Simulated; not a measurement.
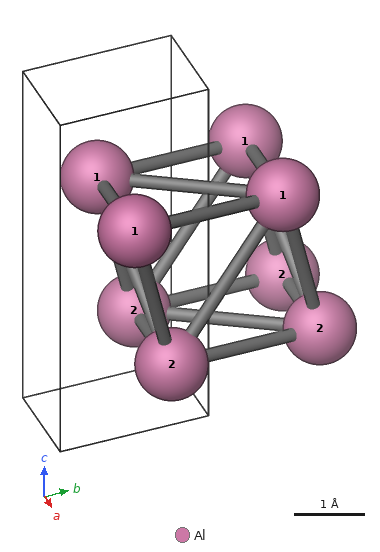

Reference structure: a symmetric starting cell of Al. The picture is a ball-and-stick view of the cell of the calculation, repeated 2 × 2 × 1 with one cell outlined, seen from a free direction.

Theory: DFT PBE, scalar-relativistic, plane waves, PAW. Settings: plane-wave cutoff 420 eV; k-point mesh 15 × 15 × 8; occupations gaussian; smearing width 0.1 eV; no spin polarisation.

The variant: The cell is strained by +3.3 % along c and −2.7 % across it (volume −2.3 %), the atoms keeping their fractional coordinates. No relaxation follows. The starting cell wasn't computed here and needn't be at equilibrium, so the pressure needn't be due to the change alone.

Input file:
```yaml
crystal:
  lattice:
    - [2.7354784485, 0.0, 0.0]
    - [-1.3677392242, 2.3689938279, 0.0]
    - [0.0, 0.0, 5.0256553155]
  atoms:
    - { symbol: Al, position: [0.66666667, 0.33333333, 0.75] }
    - { symbol: Al, position: [0.33333333, 0.66666667, 0.25] }
basis:
  ecutwfc: 420
kpoints:
  mp_grid: { grid: [15, 15, 8] }
hamiltonian:
  xc: pbe
scf:
  occupations: { method: gaussian, width: 0.1 }
output:
  forces: true
  stress: true
  eigenvalues: true
```

Run as
```bash
dft run input.yaml --threads 1 --pin off --max-ram 1331MiB --backend cpu --events-out ev --progress --plain --runs-dir out
```

### Predict the response.

Among the bonded contacts that change: Al–Al 2.812 → 2.735 Å, Al–Al 2.925 → 2.968 Å. The space group stays P6_3/mmc (No. 194). The pressure is 3.1 GPa (not all of it need come from the change, since the unchanged cell can be under pressure at this level too). The principal stresses (compression positive) are −2.0 GPa along c and 5.6 GPa across it. All forces vanish by symmetry.

The changed structure in the same view:

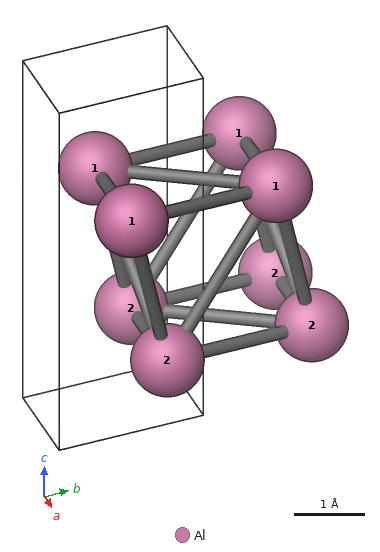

Cost: the PBE single point behind this (2 atoms in its input) took 1.1 s (wall time) on one thread (processor not recorded). The program was a development build.
